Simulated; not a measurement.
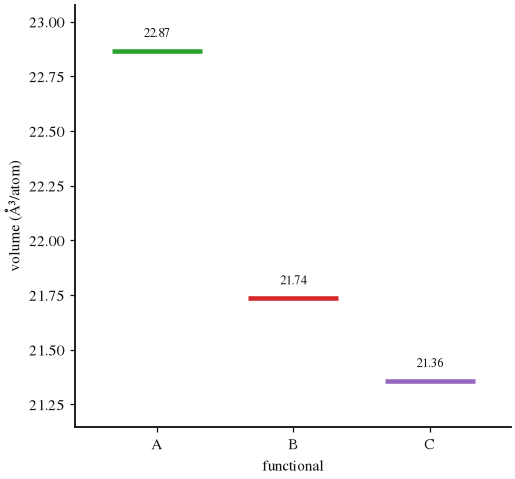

The plot gives the computed volume by functional for LiPb, space group Pm-3m (No. 221). The labels are replaced by letters. In alphabetical order the cases are: PBE; PBE+D3(BJ); PBEsol.

Cell as given: a = 3.522 Å, b = 3.522 Å, c = 3.522 Å, α = 90.00°, β = 90.00°, γ = 90.00°; 2 atoms.

Computed with an electronic-structure code: volume and cell lengths of one structure relaxed by several density functionals; plane waves with PAW datasets, Γ-centred k mesh. All runs: no spin polarisation.

- occupations: Gaussian
- smearing width: 0.1 eV

The space group named is that of the starting cell.

### Which letter stands for which functional?

A: PBE (22.9 Å³/atom); B: PBEsol (21.7 Å³/atom); C: PBE+D3(BJ) (21.4 Å³/atom).

Time and hardware: 3 of the runs behind this needed 3.5 to 16 s of wall time each, on 1 to 2 threads of Intel Xeon 6975P-C (Granite Rapids), where recorded. Some shared hosts; development build.
